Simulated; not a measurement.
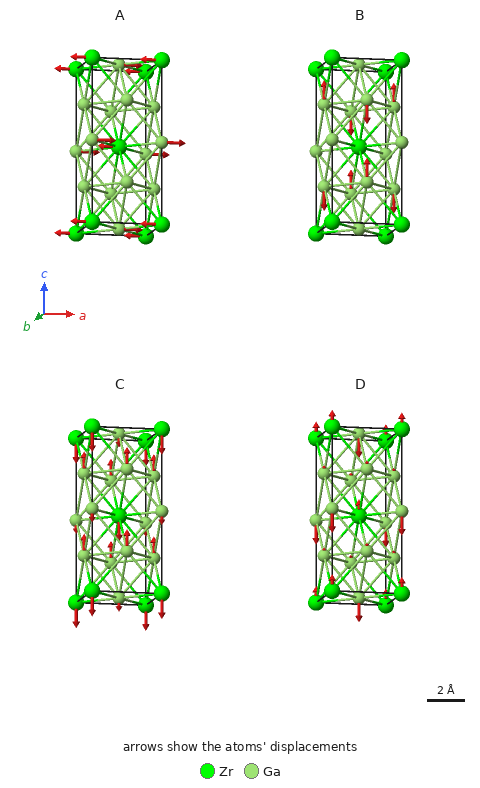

Four optical modes of solid ZrGa$_{3}$ at the zone centre, in no order (one member of each degenerate set). The red arrows give the relative displacements of the atoms. Style: ball-and-stick. Shown: the conventional cell (2 times the calculation's cell), from a free direction. Lengths and directions refer to the drawn axes.

Computed with an electronic-structure code, DFT PBEsol, scalar-relativistic, plane waves, PAW. (plane-wave cutoff 420 eV; k-point mesh 14 × 14 × 14; occupations fermi dirac; smearing width 0.15 eV; no spin polarisation)

The frequencies depend somewhat on the k-mesh and the smearing.

Question: Rank the modes by frequency, softest first.

Answer: D (55 cm⁻¹), B (138 cm⁻¹), C (213 cm⁻¹), A (249 cm⁻¹). D, A₂u: The Ga (2b) sublattice moves against the Zr and Ga (4d) sublattices, along c; the kinetic energy is shared as Ga 73 %, Zr 27 %. B, B₁g: The Zr and Ga (2b) atoms stay at rest; all motion is along c; atoms of one kind move against one another, with no net shift of their sublattice. C, A₂u: The Zr and Ga (2b) sublattices move against the Ga (4d) sublattice, along c; the kinetic energy is shared as Ga 57 %, Zr 43 %. A, E_u: The Ga (4d) atoms hardly move; the Ga (2b) sublattice moves against the Zr sublattice, along a; the kinetic energy is shared as Ga 53 %, Zr 47 %. The crystal is metallic in this run.
